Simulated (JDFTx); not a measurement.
**HgS: band-structure run**

HgS (F-43m, 2 atoms in the cell), computed with Kohn-Sham DFT of a periodic cell, SCAN, SG15-PBE-1.2, no spin polarisation (JDFTx 1.7.0 (patched build)).

The structure derives from an entry of the Crystallography Open Database.

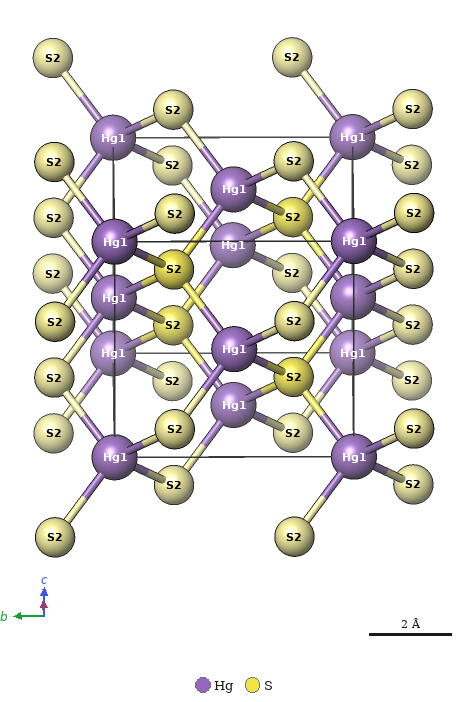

**Figure 1.** The input geometry (ball-and-stick view of the cell 4 times as large as that of the calculation, set on its symmetry axes, seen at an oblique angle; neighbours outside the cell are drawn fainter; atoms are numbered from 1 in the order of the input). Near neighbours in the crystal (not all of them lie inside the picture): Hg has 4 S at 2.53 Å; S has 4 Hg at 2.53 Å.

## Key numbers

```csv
quantity,value
outcome,converged
space group (tolerance 0.01 Å),F-43m (216)
electrons treated,26
Fermi energy of the self-consistent step,8.157 eV
gap on the band path,0.00 eV
hardware,"1 thread of Arm Neoverse V1, 24 GiB of memory available, shared host"
wall time,4.5 min
peak memory,0.13 GiB
```

## Notes

The settings depart from the standard set-up of this series, which can bear on the numbers. Points of doubt noted for this run: coarse mesh; metagga forces on grid. Spin–orbit coupling is left out, which matters for Hg.

## The input
```
include HgS.lattice
coords-type Lattice
include HgS.ionpos

ion-species pseudo/Hg.upf
ion-species pseudo/S.upf
elec-cutoff 40 320
elec-ex-corr mgga-x-scan mgga-c-scan
elec-smearing Fermi 0.0018374661
elec-n-bands 19
electronic-minimize nIterations 30 energyDiffThreshold 1e-06
davidson-band-ratio 1.3
forces-output-coords Cartesian
include path.kpoints
symmetries none
fix-electron-density run.$VAR

dump-name bands.$VAR
dump End Ecomponents EigStats BandEigs Kpoints Forces
```

## File HgS.lattice
```
lattice \
    0.0000000000     5.5290551817     5.5290551817 \
    5.5290551817     0.0000000000     5.5290551817 \
    5.5290551817     5.5290551817     0.0000000000
```

## File HgS.ionpos
```
ion Hg     0.0000000000     0.0000000000     0.0000000000 1
ion S      0.7500000000     0.7500000000     0.7500000000 1
```

## File path.kpoints
```
kpoint +0.0000000000 +0.0000000000 +0.0000000000 0.020000000000
kpoint +0.0714285714 +0.0000000000 +0.0714285714 0.020000000000
kpoint +0.1428571429 +0.0000000000 +0.1428571429 0.020000000000
kpoint +0.2142857143 +0.0000000000 +0.2142857143 0.020000000000
kpoint +0.2857142857 +0.0000000000 +0.2857142857 0.020000000000
kpoint +0.3571428571 +0.0000000000 +0.3571428571 0.020000000000
kpoint +0.4285714286 +0.0000000000 +0.4285714286 0.020000000000
kpoint +0.5000000000 +0.0000000000 +0.5000000000 0.020000000000
kpoint +0.5000000000 +0.0833333333 +0.5833333333 0.020000000000
kpoint +0.5000000000 +0.1666666667 +0.6666666667 0.020000000000
kpoint +0.5000000000 +0.2500000000 +0.7500000000 0.020000000000
kpoint +0.4375000000 +0.3125000000 +0.7500000000 0.020000000000
kpoint +0.3750000000 +0.3750000000 +0.7500000000 0.020000000000
kpoint +0.3281250000 +0.3281250000 +0.6562500000 0.020000000000
kpoint +0.2812500000 +0.2812500000 +0.5625000000 0.020000000000
kpoint +0.2343750000 +0.2343750000 +0.4687500000 0.020000000000
kpoint +0.1875000000 +0.1875000000 +0.3750000000 0.020000000000
kpoint +0.1406250000 +0.1406250000 +0.2812500000 0.020000000000
kpoint +0.0937500000 +0.0937500000 +0.1875000000 0.020000000000
kpoint +0.0468750000 +0.0468750000 +0.0937500000 0.020000000000
kpoint +0.0000000000 +0.0000000000 +0.0000000000 0.020000000000
kpoint +0.0833333333 +0.0833333333 +0.0833333333 0.020000000000
kpoint +0.1666666667 +0.1666666667 +0.1666666667 0.020000000000
kpoint +0.2500000000 +0.2500000000 +0.2500000000 0.020000000000
kpoint +0.3333333333 +0.3333333333 +0.3333333333 0.020000000000
kpoint +0.4166666667 +0.4166666667 +0.4166666667 0.020000000000
kpoint +0.5000000000 +0.5000000000 +0.5000000000 0.020000000000
kpoint +0.5250000000 +0.4500000000 +0.5250000000 0.020000000000
kpoint +0.5500000000 +0.4000000000 +0.5500000000 0.020000000000
kpoint +0.5750000000 +0.3500000000 +0.5750000000 0.020000000000
kpoint +0.6000000000 +0.3000000000 +0.6000000000 0.020000000000
kpoint +0.6250000000 +0.2500000000 +0.6250000000 0.020000000000
kpoint +0.5625000000 +0.2500000000 +0.6875000000 0.020000000000
kpoint +0.5000000000 +0.2500000000 +0.7500000000 0.020000000000
kpoint +0.5000000000 +0.2916666667 +0.7083333333 0.020000000000
kpoint +0.5000000000 +0.3333333333 +0.6666666667 0.020000000000
kpoint +0.5000000000 +0.3750000000 +0.6250000000 0.020000000000
kpoint +0.5000000000 +0.4166666667 +0.5833333333 0.020000000000
kpoint +0.5000000000 +0.4583333333 +0.5416666667 0.020000000000
kpoint +0.5000000000 +0.5000000000 +0.5000000000 0.020000000000
kpoint +0.4791666667 +0.4791666667 +0.5416666667 0.020000000000
kpoint +0.4583333333 +0.4583333333 +0.5833333333 0.020000000000
kpoint +0.4375000000 +0.4375000000 +0.6250000000 0.020000000000
kpoint +0.4166666667 +0.4166666667 +0.6666666667 0.020000000000
kpoint +0.3958333333 +0.3958333333 +0.7083333333 0.020000000000
kpoint +0.3750000000 +0.3750000000 +0.7500000000 0.020000000000
kpoint +0.6250000000 +0.2500000000 +0.6250000000 0.020000000000
kpoint +0.5833333333 +0.1666666667 +0.5833333333 0.020000000000
kpoint +0.5416666667 +0.0833333333 +0.5416666667 0.020000000000
kpoint +0.5000000000 +0.0000000000 +0.5000000000 0.020000000000
```

Launched with:
```bash
jdftx -c 1 -i bands.in -o bands.out
```

## Output
```
*************** JDFTx 1.7.0 (patched build) ***************

Input parsed successfully to the following command list (including defaults):
[... the input with its defaults ...]

---------- Initializing the Grid ----------
R =
[            0      5.52906      5.52906  ]
[      5.52906            0      5.52906  ]
[      5.52906      5.52906            0  ]
unit cell volume = 338.051
G =
[  -0.568197   0.568197   0.568197  ]
[   0.568197  -0.568197   0.568197  ]
[   0.568197   0.568197  -0.568197  ]
Minimum fftbox size, Smin = [  64  64  64  ]
Chosen fftbox size, S = [  64  64  64  ]

---------- Initializing tighter grid for wavefunction operations ----------
R =
[            0      5.52906      5.52906  ]
[      5.52906            0      5.52906  ]
[      5.52906      5.52906            0  ]
unit cell volume = 338.051
G =
[  -0.568197   0.568197   0.568197  ]
[   0.568197  -0.568197   0.568197  ]
[   0.568197   0.568197  -0.568197  ]
Minimum fftbox size, Smin = [  48  48  48  ]
Chosen fftbox size, S = [  48  48  48  ]

---------- Exchange Correlation functional ----------
Initialized LibXC exchange functional 'SCAN exchange of Sun, Ruzsinszky, and Perdew'
Initialized LibXC correlation functional 'SCAN correlation of Sun, Ruzsinszky, and Perdew'

---------- Setting up pseudopotentials ----------
Width of ionic core gaussian charges (only for fluid interactions / plotting) set to 0

Reading pseudopotential file 'pseudo/Hg.upf':
  'Hg' pseudopotential, 'PBE' functional
  Generated using ONCVPSP code by D. R. Hamann
  20 valence electrons, 0 orbitals, 8 projectors, 602 radial grid points, with lMax = 3
  Core radius for overlap checks: 2.90 bohrs.

Reading pseudopotential file 'pseudo/S.upf':
  'S' pseudopotential, 'PBE' functional
  Generated using ONCVPSP code by D. R. Hamann
  6 valence electrons, 0 orbitals, 4 projectors, 602 radial grid points, with lMax = 1
  Core radius for overlap checks: 1.63 bohrs.

Initialized 2 species with 2 total atoms.

Folded 50 k-points by 1x1x1 to 50 k-points.

---------- Setting up k-points, bands, fillings ----------
No reducable k-points.
Computing the number of bands and number of electrons
Calculating initial fillings.
nElectrons:  26.000000   nBands: 19   nStates: 50

----- Setting up reduced wavefunction bases (one per k-point) -----
average nbasis = 4084.820 , ideal nbasis = 4084.762

---------- Setting up ewald sum ----------
Optimum gaussian width for ewald sums = 2.511201 bohr.
Real space sum over 1331 unit cells with max indices [  5  5  5  ]
Reciprocal space sum over 2197 terms with max indices [  6  6  6  ]

---------- Allocating electronic variables ----------
Reading n from file 'run.n' ... done
Reading tau from file 'run.tau' ... done
Initializing wave functions:  (No orbitals for LCAO)  bandwidth-limited random numbers

----------- Band structure minimization -------------
Minimization will be done independently for each quantum number.

---- Minimization of quantum number:     0  [ +0.0000000 +0.0000000 +0.0000000 ]  0.040000000 ----
BandDavidson: Iter:   0  Eband: +0.394719866660393
BandDavidson: Iter:   1  Eband: -0.011540559413429  dEband: -4.062604e-01
BandDavidson: Iter:   2  Eband: -0.185805170657221  dEband: -1.742646e-01
BandDavidson: Iter:   3  Eband: -0.231310465781625  dEband: -4.550530e-02
[... 787 lines of inner loops ...]
BandDavidson: Iter:  11  Eband: -0.241826916639196  dEband: -1.317948e-06
BandDavidson: Iter:  12  Eband: -0.241827448048677  dEband: -5.314095e-07
BandDavidson: Converged (dEband<1.000000e-06)
	FillingsUpdate:  mu: +0.300370532  nElectrons: 26.000000
WARNING: these k-points are no uniform mesh, so that mu and the fillings of partly filled bands are only those of these points: take mu from the calculation that made the density or potential.

Dumping 'bands.eigStats' ...
	eMin: -4.016077 at state 23 ( [ +0.250000 +0.250000 +0.250000 ] spin 0 )
	HOMO: +0.298508 at state 0 ( [ +0.000000 +0.000000 +0.000000 ] spin 0 )
	mu  : +0.300371
	LUMO: +0.316481 at state 19 ( [ +0.046875 +0.046875 +0.093750 ] spin 0 )
	eMax: +0.786614 at state 10 ( [ +0.500000 +0.250000 -0.250000 ] spin 0 )
	HOMO-LUMO gap: +0.017973
	Optical gap  : +0.019200 at state 19 ( [ +0.046875 +0.046875 +0.093750 ] spin 0 )
Done!
```
